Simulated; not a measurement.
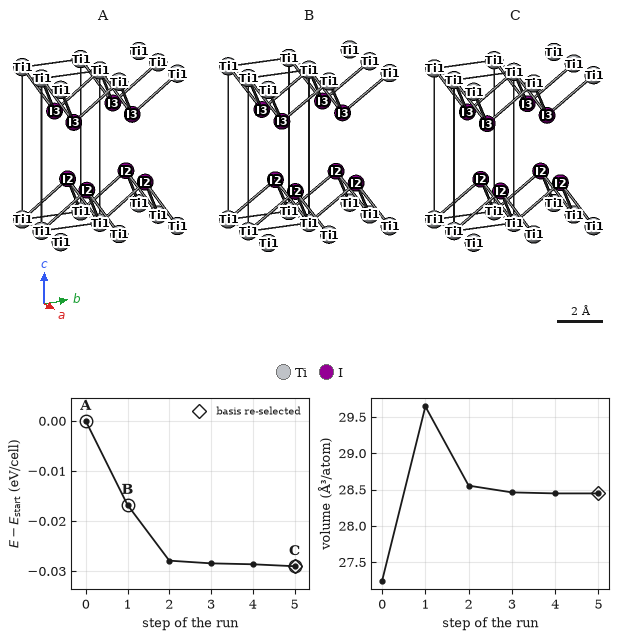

Frames of a relaxation of crystalline TiI$_{2}$ (a generated structure, set up in P-3m1), marked on the history of the run. The picture is a ball-and-stick view of the cell of the calculation, repeated 2 × 2 × 1 with one cell outlined, seen slightly off an axis.

Case: Br → I on all its sites, cell and atoms relaxed.

Method: DFT PBE+D3(BJ), scalar-relativistic, plane waves, PAW. (plane-wave cutoff 420 eV; k-point mesh 12 × 12 × 6; occupations gaussian; smearing width 0.1 eV; no spin polarisation; cell and atoms relaxed; force threshold 0.01 eV/Å; at most 60 steps)

### What happens along the run?

After 4 accepted moves (5 points after the start) the energy has fallen by 29.0 meV per cell of the calculation. The largest force component goes from 0.12 to 0.0021 eV/Å. Pressure: 2.05 GPa at the start and 0.02 GPa at the end. The SCF was repeated once at an unchanged geometry on a basis and grid sized afresh for the cell, which shifted the energy by 0.4 meV per cell of the calculation at most. The largest moves relative to the cell, 0.010 Å, are those of I2 and I3. I2 goes along −c. Ti stays in place. Cell: a = b 3.673 → 3.769 Å (+2.6 %), c 6.997 → 6.936 Å (−0.9 %). Volume +4.4 %. Among the contacts that change: Ti1–I2 2.778 → 2.805 Å. The space group stays P-3m1 (No. 164). From step 0 to 1: I atoms move most (0.05 Å), volume +8.8 %, energy −16.8 meV per cell of the calculation. From step 1 to 5: I atoms move most (0.04 Å), volume −4.0 %, energy −12.2 meV per cell of the calculation.

Run time: the PBE+D3(BJ) cell relaxation behind this (3 atoms in its input) took 64 s of wall time on one thread of Arm Neoverse V2, with a peak memory of 0.49 GiB. Launch command: `dft run input.yaml --threads 1 --pin off --max-ram 2560MiB --backend cpu --events-out ev --progress --plain --runs-dir out`. The host was shared, so the time is rough. The program was a development build.
